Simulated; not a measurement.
**Optical-spectrum calculation, with input and output: AlNi**

AlNi (2 atoms in the cell), computed with DFT PBE, scalar-relativistic, plane waves, PAW, no spin polarisation.

The structure derives from a Materials Project entry. It belongs to a series of runs on one base structure; here: independent-particle dielectric function.

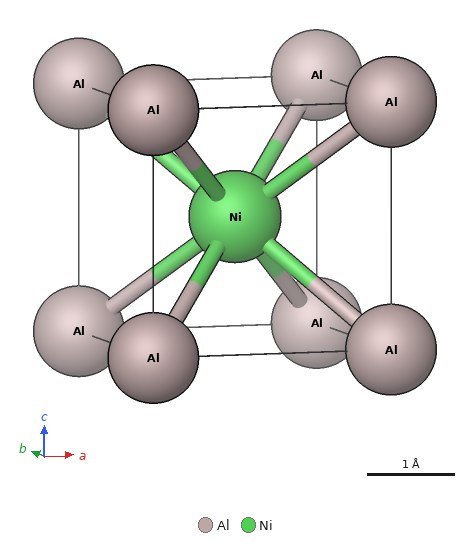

Figure 1. The input geometry (ball-and-stick view of the cell of the calculation, seen slightly off an axis). Near neighbours in the crystal (not all of them lie inside the picture): Al has 8 Ni at 2.51 Å; Ni has 8 Al at 2.51 Å.

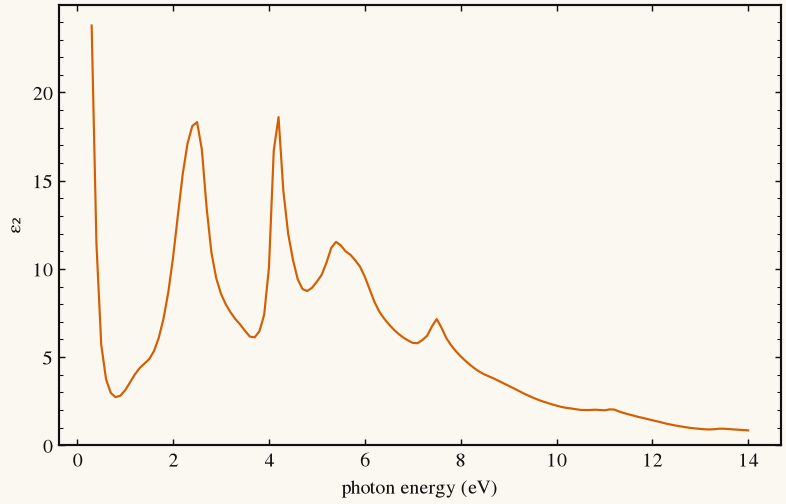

Figure 2. Imaginary part of the dielectric function from interband transitions of independent particles (the three axes agree). Its largest value, about 24, is at 0.3 eV.

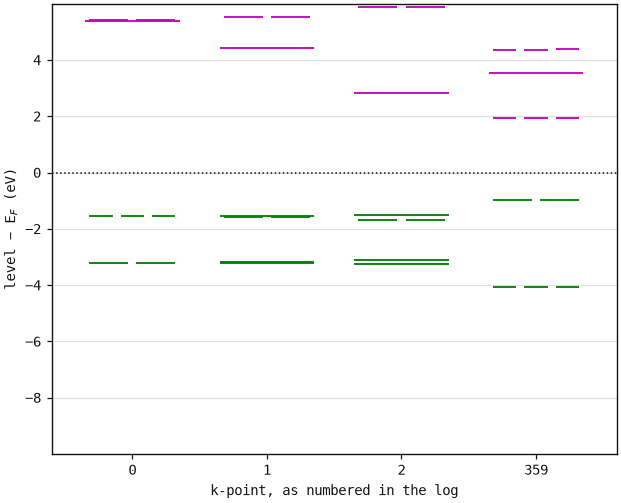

Figure 3. Kohn–Sham levels near the Fermi level (dotted) at the few k-points that the log prints; levels within 0.02 eV of each other stand side by side. The system is metallic on the full mesh.

The input that produced these results follows, with the program's output.

**Input file**
```yaml
crystal:
  lattice:
    - [2.0460877279, -2.0460877279, 0.0]
    - [2.0460877279, 2.0460877279, 0.0]
    - [0.0, 0.0, 2.8954166572]
  atoms:
    - { symbol: Al, position: [0.0, 0.0, 0.0] }
    - { symbol: Ni, position: [0.5, 0.5, 0.5] }
basis:
  ecutwfc: 420
kpoints:
  mp_grid: { grid: [16, 16, 14] }
hamiltonian:
  xc: pbe
scf:
  occupations: { method: fermi_dirac, width: 0.15 }
  n_extra_bands: 12
output:
  eigenvalues: true
  optics: { e_range: [0, 14], sigma: 0.1, nscf_kmesh: { grid: [24, 24, 24] } }
checkpoint:
  read: start.run
  write: ck
  compress: false
  write_wavefunctions: false
  write_every: 100000
```

Command:
```bash
dft run input.yaml --threads 1 --pin off --max-ram 3072MiB --backend cpu --events-out ev --progress --plain --runs-dir out
```

**Log**
```
Warning: checkpoint.read: basis.xc_grid differs: saved 2, current 1 (points along each axis for each point of the dense box; where the key is left out runs that use forces, runs that use the stress, dielectric runs by a finite field, finite-displacement phonons, runs of phonons.displacement_patterns under a GGA or a meta-GGA, phonons by method: dfpt, dielectric runs by the response, runs on support functions, runs on PAW files under a meta-GGA or a hybrid on one, runs at kind: all_electron or under a hybrid on a GGA, runs under a text's formulas of a gradient, and runs on PAW files that evaluate rPW86 or Becke's exchange or LYP's correlation can take a finer level, which can go by the root key accuracy; a number is taken as typed: the saved number, typed, holds this deck to the state's level, where the deck is accepted there); the SCF iterates at this deck's level from the saved density; a trajectory continued from that state goes on on another energy surface; basis.xc_grid: 2, typed and accepted, keeps it on the saved one
scf.n_extra_bands = 12 over 11 filled bands (N_el = 21.0): the run solves 23 bands
Engine: dft, x86_64-unknown-linux-gnu
Pseudopotentials: kind: paw
Pseudopotential: Al, paw, valence charge 3, recommended cutoff 420 eV (normal), Al.paw
Pseudopotential: Ni, paw, valence charge 18, recommended cutoff 420 eV (normal), Ni.paw
Functional definition: PBE
  parameter kappa = 0.804
  parameter beta = 0.06672455060314922
  exchange = pbe_x(kappa = kappa, mu = beta*pi^2/3)
  correlation = pbe_c(beta = beta)
Crystal: 2 atoms, lattice volume = 24.243 Å³
Basis set: ecut = 420 eV, 461 PW (Γ)
Bands: 23, of which v1, the nominal top of the filled ones, is band 11 counted from 1 (10 counted from 0)
Symmetry: 16 space group operations
Space group: P4/mmm (ITA 123), of the structure as read, at distance tolerance 2.9e-5 Å
k-points: 360 of 3584
Non-local potential: Al, projectors of the file, l = 0: 2, l = 1: 2, l = 2: 1
Non-local potential: Ni, projectors of the file, l = 0: 3, l = 1: 2, l = 2: 3, l = 3: 1
PAW form: soft (Blöchl's): semilocal exchange-correlation on the pseudo side does not see the compensation charge
PAW one-centre angular grid: Al, 110 points (default); XC on 64 Gauss nodes
PAW one-centre angular grid: Ni, 590 points (default); XC on 64 Gauss nodes
Initial density: read from a saved state, or passed on in memory by an earlier SCF of this step, an earlier step, the calling program or the single point that the run made first
Initial wavefunctions: pseudopotential atomic-orbital guess
Functional: x = pbe(κ = 0.804, μ = 0.2195149727645171), c = pbe(β = 0.06672455060314922)
iter 1 solved again at ethr=9.74e-9 eV; its pass at ethr=3.10e-3 eV (dr2=2.04e-6 eV) is discarded
SCF iter   1: F=—  HF=-6378.562407 eV  |F-HF|=—  |Δ(HF+E_count)|=         —  Δρ=3.53e-6  dr2=2.82e-9  ethr=9.74e-9  ⟨swp⟩=3.0  Hψ=58332  notcnv=0
preconditioner: auto → none  [metal: Δε(μ)=0.009 eV  Ē_g=18.375 eV  σ=0.150 eV  W_gap=0.02  n_scr=6 (ndim 8)  ℏωp=27.2 eV  f_vac=0.000  D(μ)=0.86/eV (n_scr^D=6)]
SCF iter   2: F=—  HF=-6378.562407 eV  |F-HF|=—  |Δ(HF+E_count)|=  1.86e-10  Δρ=1.83e-6  dr2=7.36e-10  ethr=1.34e-11  ⟨swp⟩=1.8  Hψ=8732  notcnv=0
SCF iter   3: F=—  HF=-6378.562407 eV  |F-HF|=—  |Δ(HF+E_count)|=  1.09e-11  Δρ=3.53e-7  dr2=1.90e-11  ethr=3.50e-12  ⟨swp⟩=1.0  Hψ=8280  notcnv=0
iter 4 did not close the SCF: its close was put off for the readings that it lacked (scf_convergence_deferred on its scf_iter line)
SCF iter   4: F=-6378.562407 eV  HF=-6378.562407 eV  |F-HF|=0.00e0  |Δ(HF+E_count)|=  3.64e-12  Δρ=1.09e-7  dr2=1.87e-12  ethr=1.00e-12  ⟨swp⟩=1.0  Hψ=8280  notcnv=0
iter 5 did not close the SCF: its close was put off for the readings that it lacked (scf_convergence_deferred on its scf_iter line)
SCF iter   5: F=-6378.562407 eV  HF=-6378.562407 eV  |F-HF|=9.09e-13  |Δ(HF+E_count)|=  9.09e-13  Δρ=2.04e-8  dr2=6.65e-14  ethr=1.00e-12  ⟨swp⟩=1.0  Hψ=8280  notcnv=0
iter 6 did not close the SCF: its close was put off for the readings that it lacked (scf_convergence_deferred on its scf_iter line)
SCF iter   6: F=-6378.562407 eV  HF=-6378.562407 eV  |F-HF|=1.82e-12  |Δ(HF+E_count)|=  9.09e-13  Δρ=8.99e-9  dr2=1.31e-14  ethr=1.00e-12  ⟨swp⟩=1.0  Hψ=8280  notcnv=0
iter 7 did not close the SCF: its close was put off for the readings that it lacked (scf_convergence_deferred on its scf_iter line)
SCF iter   7: F=-6378.562407 eV  HF=-6378.562407 eV  |F-HF|=0.00e0  |Δ(HF+E_count)|=  1.82e-12  Δρ=7.72e-10  dr2=9.33e-17  ethr=1.00e-12  ⟨swp⟩=1.0  Hψ=8280  notcnv=0
SCF iter   8: F=-6378.562407 eV  HF=-6378.562407 eV  |F-HF|=9.09e-13  |Δ(HF+E_count)|=  2.73e-12  Δρ=4.10e-11  dr2=2.54e-19  ethr=1.00e-12  ⟨swp⟩=1.3  Hψ=19340  notcnv=0
SCF 1 converged in 8 iterations: F = -6378.562407 eV  dr2 = 2.54e-19
  greatest PAW one-centre occupation: 1.001 electrons in one spin orbital (limit 2), on the Ni atom at site 1 (counted from 0), in its partial waves of l = 1
NSCF: frozen V_eff on 1183 k-points
Optics k sum: 0 of 1183 k-points
Optics k sum: 60 of 1183 k-points
Optics k sum: 119 of 1183 k-points
Optics k sum: 178 of 1183 k-points
Optics k sum: 237 of 1183 k-points
Optics k sum: 296 of 1183 k-points
Optics k sum: 355 of 1183 k-points
Optics k sum: 415 of 1183 k-points
Optics k sum: 474 of 1183 k-points
Optics k sum: 533 of 1183 k-points
Optics k sum: 592 of 1183 k-points
Optics k sum: 651 of 1183 k-points
Optics k sum: 710 of 1183 k-points
Optics k sum: 769 of 1183 k-points
Optics k sum: 829 of 1183 k-points
Optics k sum: 888 of 1183 k-points
Optics k sum: 947 of 1183 k-points
Optics k sum: 1006 of 1183 k-points
Optics k sum: 1065 of 1183 k-points
Optics k sum: 1124 of 1183 k-points
Optics k sum: 1183 of 1183 k-points
Optics k sum: 0 of 1183 k-points
Optics k sum: 60 of 1183 k-points
Optics k sum: 119 of 1183 k-points
Optics k sum: 178 of 1183 k-points
Optics k sum: 237 of 1183 k-points
Optics k sum: 296 of 1183 k-points
Optics k sum: 355 of 1183 k-points
Optics k sum: 415 of 1183 k-points
Optics k sum: 474 of 1183 k-points
Optics k sum: 533 of 1183 k-points
Optics k sum: 592 of 1183 k-points
Optics k sum: 651 of 1183 k-points
Optics k sum: 710 of 1183 k-points
Optics k sum: 769 of 1183 k-points
Optics k sum: 829 of 1183 k-points
Optics k sum: 888 of 1183 k-points
Optics k sum: 947 of 1183 k-points
Optics k sum: 1006 of 1183 k-points
Optics k sum: 1065 of 1183 k-points
Optics k sum: 1124 of 1183 k-points
Optics k sum: 1183 of 1183 k-points
Optics k sum: 0 of 1183 k-points
Optics k sum: 60 of 1183 k-points
Optics k sum: 119 of 1183 k-points
Optics k sum: 178 of 1183 k-points
Optics k sum: 237 of 1183 k-points
Optics k sum: 296 of 1183 k-points
Optics k sum: 355 of 1183 k-points
Optics k sum: 415 of 1183 k-points
Optics k sum: 474 of 1183 k-points
Optics k sum: 533 of 1183 k-points
Optics k sum: 592 of 1183 k-points
Optics k sum: 651 of 1183 k-points
Optics k sum: 710 of 1183 k-points
Optics k sum: 769 of 1183 k-points
Optics k sum: 829 of 1183 k-points
Optics k sum: 888 of 1183 k-points
Optics k sum: 947 of 1183 k-points
Optics k sum: 1006 of 1183 k-points
Optics k sum: 1065 of 1183 k-points
Optics k sum: 1124 of 1183 k-points
Optics k sum: 1183 of 1183 k-points
SCF converged after 8 iterations
Free energy (F): -6378.562407 eV
Harris-Foulkes:  -6378.562407 eV  (|F-HF|=9.09e-13)
Internal energy: -6378.497619 eV  (E = F + TS)
E sigma→0 (E₀):  -6378.530013 eV
Entropy (-TS):   -0.064787 eV (-32.394 meV/atom)
Fermi energy:    13.772327 eV
--- Per-component energies (eV) ---
  E_band       = -340.530164
  E_kinetic    = 310.482112
  E_local      = -4465.509467  (includes V_loc(G=0)·N_el)
  E_nonlocal   = 647.700096
  E_hartree    = 1921.052276
  E_xc         = -126.051391
  E_vxc        = -140.329343  (∫ρ·V_xc dr)
  E_paw        = -2100.321456  (= ΣΔE_a)
  E_vpaw       = -534.978605  (= ΣTr[D̂ρ^β])
  E_aug_tail   = 0.000492  (compensation charges beyond the density's cutoff)
  E_ewald      = -2565.850281
  E_smearing   = -0.064787  (= −TS)
  E_closure    = 0.000000  (closes the sum)
  Σ components = -6378.562407   (vs F -6378.562407, Δ=0.00e0)
--- Band table (eV; the first three rows and the last of 360) ---
  k-point 0: bands = ["-89.5445", "-49.9461", "-49.9461", "-49.9456", "2.6885", "10.5705", "10.5706", "12.2342", "12.2342", "12.2355", "19.1583", "19.1805", "19.1805", "21.7886", "21.7935", "27.2142", "34.2462", "34.2462", "34.2601", "36.9154", "36.9293", "36.9293", "38.3697"]
  k-point 1: bands = ["-89.5444", "-49.9467", "-49.9460", "-49.9460", "2.7815", "10.5630", "10.5923", "12.1938", "12.1938", "12.2397", "18.1939", "19.3034", "19.3034", "21.7993", "22.6537", "27.5455", "33.2546", "33.2546", "34.2697", "35.4684", "36.9584", "37.4664", "37.4664"]
  k-point 2: bands = ["-89.5442", "-49.9497", "-49.9458", "-49.9458", "3.0593", "10.5157", "10.6540", "12.0849", "12.0849", "12.2517", "16.6126", "19.6605", "19.6605", "21.8167", "23.8860", "28.6050", "31.5786", "31.5786", "33.6804", "34.2972", "35.3995", "37.9737", "37.9737"]
  k-point 359: bands = ["-89.5406", "-49.9639", "-49.9639", "-49.9632", "9.7061", "9.7064", "9.7064", "12.7831", "12.7841", "15.7226", "15.7236", "15.7236", "17.3188", "18.1427", "18.1427", "18.1491", "21.2609", "40.3852", "40.4028", "44.3560", "44.3560", "44.3743", "49.2632"]
```

**Results in brief**

```tsv
quantity	value
outcome	converged
space group (tolerance 0.01 Å)	Pm-3m (221)
electrons treated	21
free energy	−6378.5624 eV
Fermi energy	13.772 eV
gap on the k-point mesh	none (metallic)
hardware	1 thread of AMD EPYC (Zen 5), 64 GiB of memory available, shared host
wall time	82 s
peak memory	2.1 GiB
```

**Remarks**

Results are sensitive to the k-point mesh. The program warns: the optical spectrum is taken on partly filled bands. The run has no spin polarisation, so a magnetic state may lie lower.
